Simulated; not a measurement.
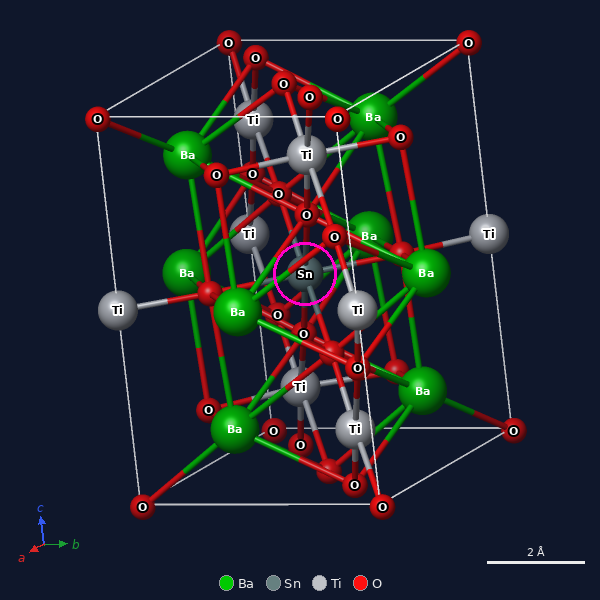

We look at a ball-and-stick model of the crystal slightly off an axis. The lines enclose the supercell; boundary atoms appear with their images. The host is BaTiO3, in a cell of 30 sites, and the cell is neutral. A ring marks the defect's site.

### Name the defect and give its surroundings.

Tin on a titanium site (a substitutional impurity). It is bonded to six O in an octahedral arrangement at about 2.1 Å.

The atoms were relaxed in the host's cell with the program, DFT PBE, scalar-relativistic, plane waves, PAW.

Time and hardware: the PBE relaxation behind this took 31 s of wall time on 8 threads of Intel Xeon Platinum 8259CL (Skylake/Cascade Lake). Shared machine; development build.
